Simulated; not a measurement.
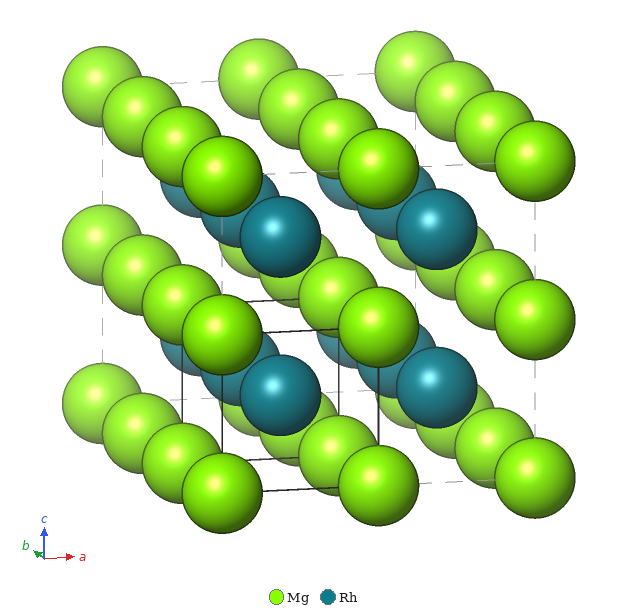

Spheres-only drawing of the structure, looking slightly off an axis. One conventional unit cell is drawn solid; the view covers 2×3×2 cells. Cell: a = 3.057 Å, b = 3.057 Å, c = 3.057 Å, α = 90.00°, β = 90.00°, γ = 90.00°.

Formula: MgRh. Symmetry: Pm-3m (No. 221), primitive cubic lattice. It belongs to the family called caesium chloride (CsCl, B2) type. Counting shared atoms by their share gives 1 Mg, 1 Rh, or 2 atoms. Each Mg has eight Rh in a cubic arrangement at about 2.6 Å. The coordination shell of Rh holds eight Mg in a cubic arrangement at about 2.6 Å. Not all metal-metal contacts are counted.

Starting structure: a structure as deposited in the Crystallography Open Database. The cell was then strained or its atoms displaced on purpose. It went into a calculation with the program.

Run time: the run behind this (2 atoms in its input) took 6.7 s of wall time on one thread of Intel Xeon 6975P-C (Granite Rapids), with a peak memory of 0.5 GiB. The host was shared, and the program was a development build.
